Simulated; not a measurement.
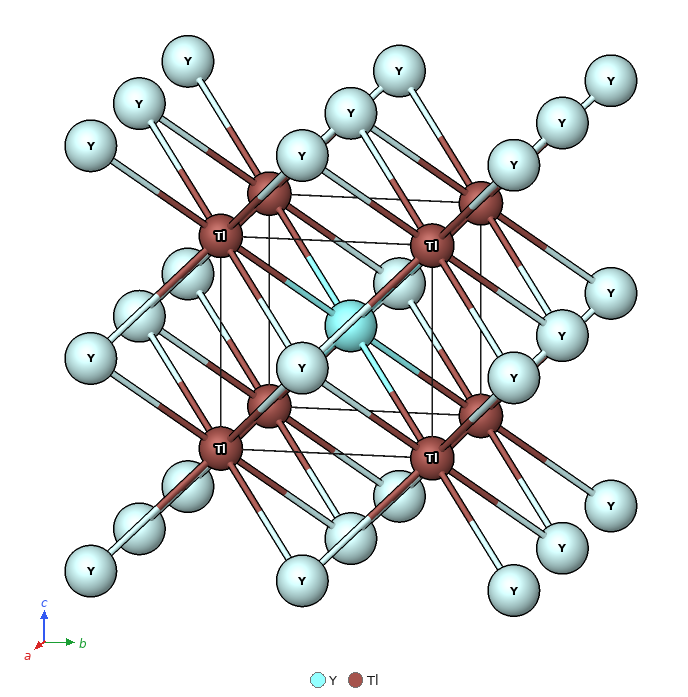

This ball-and-stick model is shown slightly off an axis. One conventional unit cell is framed, with atoms on its boundary repeated. Neighbours across the faces are drawn wherever a bond reaches them, in fainter colours.

YTl, caesium chloride (CsCl, B2) type, space group Pm-3m (No. 221), a = 3.803 Å, b = 3.803 Å, c = 3.803 Å, α = 90.00°, β = 90.00°, γ = 90.00°. The initial geometry was a structure as deposited in the Crystallography Open Database. Earlier steps of the study may have refined or changed the cell and positions. A calculation with the program used it as input.

This one geometry was computed with an electronic-structure code (DFT, plane waves, PAW) at four levels of theory: PBE, LDA, r2SCAN and PBE with spin-orbit coupling.

> Which level gives the highest pressure at this volume, and what does that say about its equilibrium volume?

Highest: PBE (0.0 GPa), which points to the largest equilibrium volume. Lowest, with the smallest volume: LDA (-5.0 GPa). Levels within 0.5 GPa of each other can't be told apart.

> How does the band gap change with the level of theory?

All levels give a metal.

> Collect the results in a table.

| level | cutoff (eV) | k-mesh of the run's cell | gap (eV) | pressure (GPa) |
| --- | --- | --- | --- | --- |
| PBE | 420 | 12×12×12 | metal | 0.0 |
| LDA | 420 | 12×12×12 | metal | -5.0 |
| r2SCAN | 500 | 12×12×12 | metal | -1.0 |
| PBE with spin-orbit coupling | 420 | 12×12×12 | metal | -0.7 |

Gaps are taken on the k-mesh, the band path or extra points of each run.

Wall-clock times with 2 atoms in the input: PBE single point, 20 s; LDA single point, 20 s; r2SCAN single point, 37 s; PBE single point with spin-orbit coupling, 45 s. They ran on one thread of Arm Neoverse V1. Launch command: `dft run input.yaml --threads 1 --pin off --max-ram 2560MiB --backend cpu --events-out ev --progress --plain --runs-dir out`. The times give a sense of scale, and aren't a controlled comparison. The hosts were shared with other jobs. The program was a development build.
